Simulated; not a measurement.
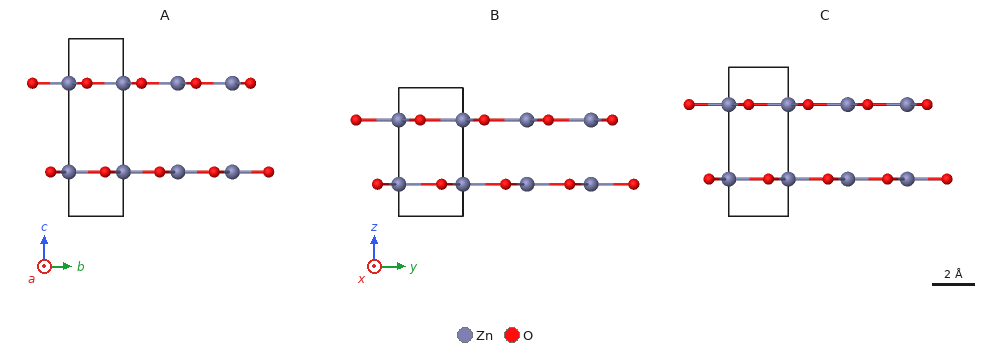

A scan of crystalline ZnO (P6_3/mmc): the ratio of the cell's length along z to its lengths across, counted as 1 for the reference, is changed at fixed volume (a c/a path), with the atoms kept at their fractional coordinates. x, y and z are the Cartesian axes of the input. The picture is a ball-and-stick view of the cell of the calculation, repeated 3 × 3 × 1 with one cell outlined, seen along the a axis.

Theory: DFT PBE+D3(BJ), scalar-relativistic, plane waves, PAW. Set-up: plane-wave cutoff 420 eV; k-point mesh 12 × 12 × 4; occupations gaussian; smearing width 0.05 eV; no spin polarisation. Energies (free energies at the smearing named) are counted from the cell as listed in its source, which wasn't relaxed.

### Rank the frames from lowest to highest energy.

Lowest first: C (the relative ratio 1.00, 0 meV/atom), B (the relative ratio 0.80, 212 meV/atom), A (the relative ratio 1.30, 370 meV/atom). Over the whole scan: the lowest computed point lies at the relative ratio 1.00 (0 meV/atom). At the ends of the scan the energy is 212 meV/atom (0.80) and 370 meV/atom (1.30). The unrelaxed reference is under a pressure of −2.3 GPa. The distortion keeps the space group P6_3/mmc. At the relative ratio 1.30 the cell of the drawing goes a 3.288 → 3.013 Å, b 3.288 → 3.013 Å, c 7.130 → 8.493 Å.

Timing: 9 of the runs behind this (PBE+D3(BJ) single point; inputs of 4 atoms) needed 5 to 6.5 s of wall time each (median 5.4 s), on one thread (processor not recorded). Launch command: `dft run input.yaml --threads 1 --pin off --max-ram 1228MiB --backend cpu --events-out ev --progress --plain --runs-dir out`. The program was a development build.
